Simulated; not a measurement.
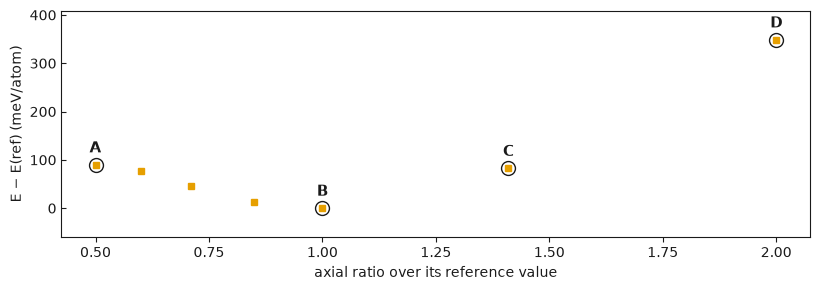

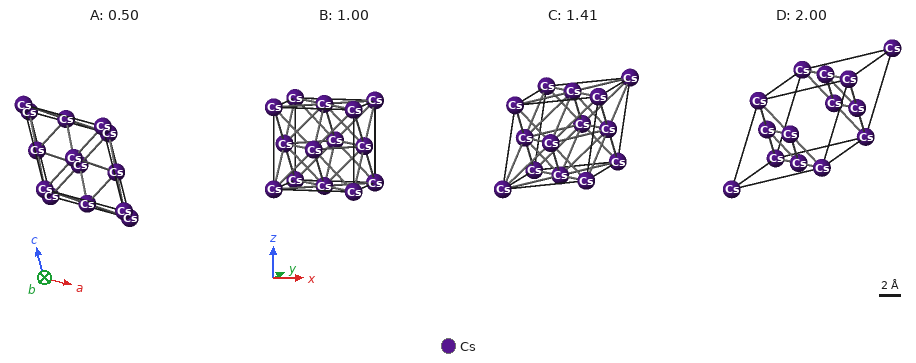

A scan of solid Cs (Fm-3m): the ratio of the cell's length along [111] to its lengths across, counted as 1 for the reference, is changed at fixed volume (a trigonal path), with the atoms kept at their fractional coordinates. x, y and z are the Cartesian axes of the input. The lettered frames are marked on the plot. A ball-and-stick model of the conventional cell (4 times the calculation's cell), seen slightly off an axis. Lengths and directions refer to the drawn axes.

These are results of DFT PBEsol, scalar-relativistic, plane waves, PAW, not measurements. (plane-wave cutoff 420 eV; k-point mesh 12 × 12 × 12; occupations gaussian; smearing width 0.15 eV; no spin polarisation). Energies (free energies at the smearing named) are counted from the cell as listed in its source, which wasn't relaxed.

### Read off the main features of the energy profile.

Of the computed points the lowest is at the relative ratio 1.00, 0 meV/atom. The end points stand at 90 meV/atom (0.50) and 348 meV/atom (2.00). The distortion takes the space group from Fm-3m to R-3m, except for Pm-3m at 0.50. At the relative ratio 2.00 the cell of the drawing goes a 7.897 → 8.864 Å, b 7.897 → 8.864 Å, c 7.897 → 8.864 Å, α 90.0° → 60.0°, β 90.0° → 60.0°, γ 90.0° → 60.0°.

The computed points:

```csv
axial ratio over its reference value,E − E(ref) (meV/atom)
0.50,90
0.60,76
0.71,47
0.85,14
1.00,0
1.41,82
2.00,348
```

Time and hardware: 6 of the runs behind this (PBEsol single point) took 2.9 to 7.8 s of wall time each (median 7.2 s), on one thread (processor not recorded). The program was a development build.
